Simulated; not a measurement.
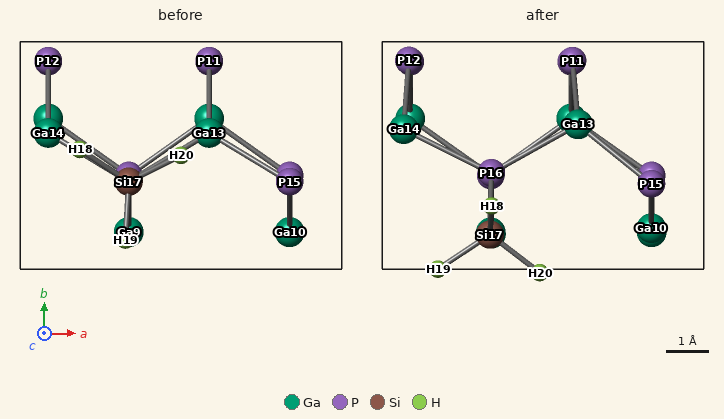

The structure of a slab of composition Ga8SiP8H3 (cut from the F-43m phase) before (left) and after (right) a constrained relaxation, at one scale.

A ball-and-stick model of the cell of the calculation, outlined in the plane, without the vacuum (origin shifted), seen along the c axis.

Case: SiH3 put at a top P site. The slab is the (1 1 0) face of GaP with SiH3 on it. 8 atoms are held fixed.

Method: DFT PBE+D3(BJ), scalar-relativistic, plane waves, PAW. (plane-wave cutoff 420 eV; k-point mesh 4 × 5 × 1; occupations gaussian; smearing width 0.05 eV; collinear spin; dipole correction; atoms relaxed in a fixed cell; force threshold 0.03 eV/Å; at most 70 steps)

Question: Describe what moved and what it gained.

Answer: The atom that moves furthest is an H atom (3.13 Å at 64° to the normal (−c side)). By element the largest moves are H 3.13 Å, Si 1.47 Å, Ga 0.34 Å, P 0.32 Å. The cell stays as it was. Some distances before and after: Ga–P 2.432 → 2.357 Å, Ga–P 2.379 → 2.440 Å, P–Si 2.180 → 2.238 Å, Ga–P 2.326 → 2.379 Å. Bond angles that change, for instance: Ga–P–Si 149.6° → 101.6°, P–Ga–P 122.9° → 108.3°, Ga–P–Ga 92.0° → 104.6°. Over 32 accepted moves (34 points after the start) the energy falls by 0.648 eV per cell of the calculation. Largest force component left free by the constraints: 1.1 eV/Å at the start, 0.014 eV/Å at the end. The line search rejected the trial step at point 30 of the run, counted from 0. 1 step only repeated the SCF at the same geometry. The forces were under the threshold at step 28 (counted from 0), but the run went on from there.

Limits of the set-up: the periodic images lie only 5.4 Å apart, so the values are limited by the cell's size.

The PBE+D3(BJ) relaxation behind this (20 atoms in its input) took 34 min (wall time) on 4 threads of AMD EPYC 9R45 (Zen 5), with a peak memory of 3.6 GiB. Launch command: `dft run input.yaml --threads 4 --pin off --max-ram 10240MiB --backend cpu --events-out ev --progress --plain --runs-dir out`. The host was shared, so the time is rough. The program was a development build.
